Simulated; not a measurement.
System: HfN, space group Fm-3m (No. 225).

Starting cell:
```yaml
crystal:
  lattice:
    - [0.00000, 2.25900, 2.25900]
    - [2.25900, 0.00000, 2.25900]
    - [2.25900, 2.25900, 0.00000]
  atoms:
    - { symbol: Hf, position: [0.00000, 0.00000, 0.00000] }
    - { symbol: N, position: [0.50000, 0.50000, 0.50000] }
```

How it was computed, with an electronic-structure code: homogeneous strain of a crystal along one Voigt pattern with engineering shear, fractional coordinates fixed, by plane-wave density functional theory with PAW datasets, free energies less that of the undisturbed cell, pressure positive in compression; scalar-relativistic. Level: PBEsol, no spin polarisation.

```tsv
setting	value
wave cutoff	420 eV
k mesh	18×18×18
occupations	Gaussian
smearing width	0.15 eV
k shift	(0, 0, 0) (mesh steps)
start	as given
strain pattern	(1, 1, 0, 0, 0, 0) (xx yy zz yz xz xy with engineering shear)
```

Predict the energy change, tensile stress summed over the strain pattern and pressure against strain. The strain takes the values −0.0600, −0.0450, −0.0300, −0.0150, 0.0000, 0.0150, 0.0300, 0.0450, 0.0525, 0.0600.

The energy rises on both sides of the starting structure, which is therefore the lowest of these points. The energy change is 204 meV/atom at strain −0.0600 and 173 meV/atom at 0.0600; the lowest computed point is at strain 0.0000 (0 meV/atom). The tensile stress summed over the strain pattern rises from −121 GPa at strain −0.0600 to 63 GPa at 0.0600, and changes sign near −0.004. The pressure falls from 44.0 GPa at strain −0.0600 to −25.9 GPa at 0.0600, and changes sign near −0.005. The slope of tensile stress is 1400 GPa.

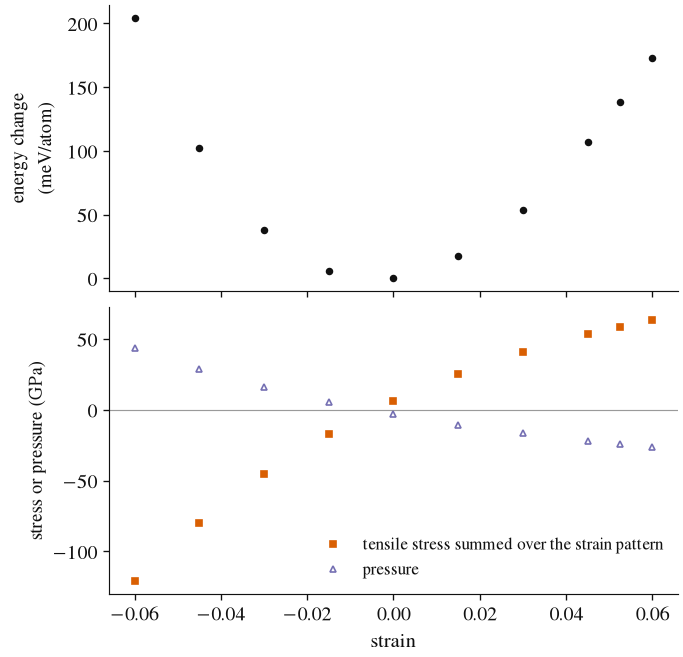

Keep in mind: no spin polarisation, a magnetic state may lie lower; reference crystal is not relaxed.

Timing: 10 of the runs behind this (PBEsol single point; inputs of 2 atoms) took 2.9 to 16 s of wall time each (median 13 s), on one thread of Arm Neoverse V1 or Intel Xeon 6975P-C (Granite Rapids). Launch command: `dft run input.yaml --threads 1 --pin off --max-ram 2560MiB --backend cpu --events-out ev --progress --plain --runs-dir out`. The hosts were shared, and the program was a development build.
